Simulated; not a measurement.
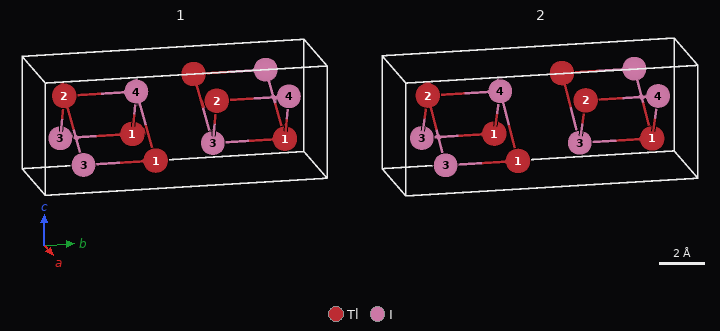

Two geometries of solid TlI (built on the TlI-type type): one is the relaxed structure, the other was perturbed away from it. A ball-and-stick model of the conventional cell (2 times the calculation's cell), seen slightly off an axis. Lengths and directions refer to the drawn axes.

Method: DFT r2SCAN, scalar-relativistic, plane waves, PAW. Settings: plane-wave cutoff 500 eV; k-point mesh 6 × 6 × 4; occupations gaussian; smearing width 0.05 eV; no spin polarisation.

Which one is perturbed?

Answer. Structure 2 is the perturbed one. The volume is changed by +6.6 %. The cell's shape and the atoms are relaxed at that volume. The volume changes by +6.6 %, with a 4.683 → 4.791 Å (+2.3 %), b 13.077 → 13.551 Å (+3.6 %), c 5.264 → 5.293 Å (+0.5 %). The largest moves relative to the cell, 0.10 Å, are those of Tl1 and Tl2. Tl2 goes along +b. Largest moves by element: Tl 0.10 Å, I 0.01 Å. Near-neighbour distances before and after: I–Tl 3.541 → 3.580 Å, I–Tl 3.348 → 3.362 Å. The space group stays Cmcm (No. 63). Energy change: +7.1 meV per atom. Pressure: −0.1 GPa before, −0.8 GPa after.

Limits of the set-up: without a dispersion correction the spacing of layers or molecules that only dispersion holds together is unreliable.

Run times: of two timed runs behind this (r2SCAN fixed-volume relaxation; inputs of 4 atoms), the shorter needed 37 s of wall time and the longer 56 s, on 4 threads of Intel Xeon Platinum 8259CL (Skylake/Cascade Lake). The hosts were shared, so the times are rough. The program was a development build.
